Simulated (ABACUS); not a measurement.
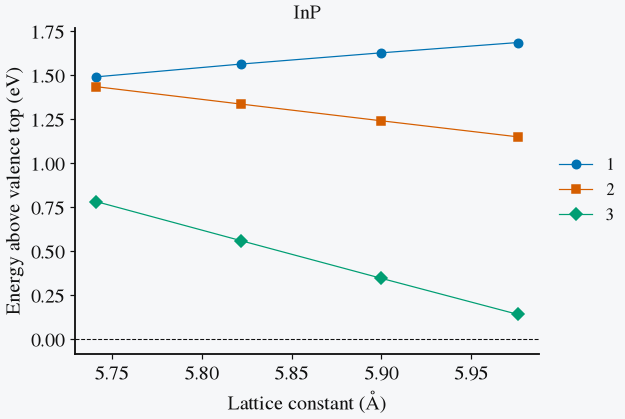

Lowest conduction level at each named k point, counted from the valence-band top at Γ. The curves are numbered.

System: zincblende InP, space group F-43m, 2 atoms in the primitive cell. The cell is scaled uniformly. Method: LDA, GBRV ultrasoft 1.5 LDA, no spin polarisation, no spin-orbit coupling, 6×6×6 k mesh, 544 eV cutoff, Fermi-Dirac smearing of 0.05 eV (ABACUS 3.10.1).

Question: Which curve belongs to which k point: L, X and Γ?

Answer: 1 is X; 2 is L; 3 is Γ. Γ falls by 0.64 eV, L falls by 0.28 eV and X rises by 0.20 eV.

Question: Which of these conduction levels is lowest, and does that change?

Answer: The lowest is the one at Γ, over the whole range, so among these points the gap stays direct.

Spin-orbit coupling is left out, which matters for In. LDA, GGA and most meta-GGA functionals understate gaps.

Cost: 4 timed runs behind this (inputs of 2 atoms) took 13 to 17 s of wall time each, on 4 MPI ranks of Intel Xeon 6975P-C (Granite Rapids). The hosts were shared with other jobs, which can slow a run.
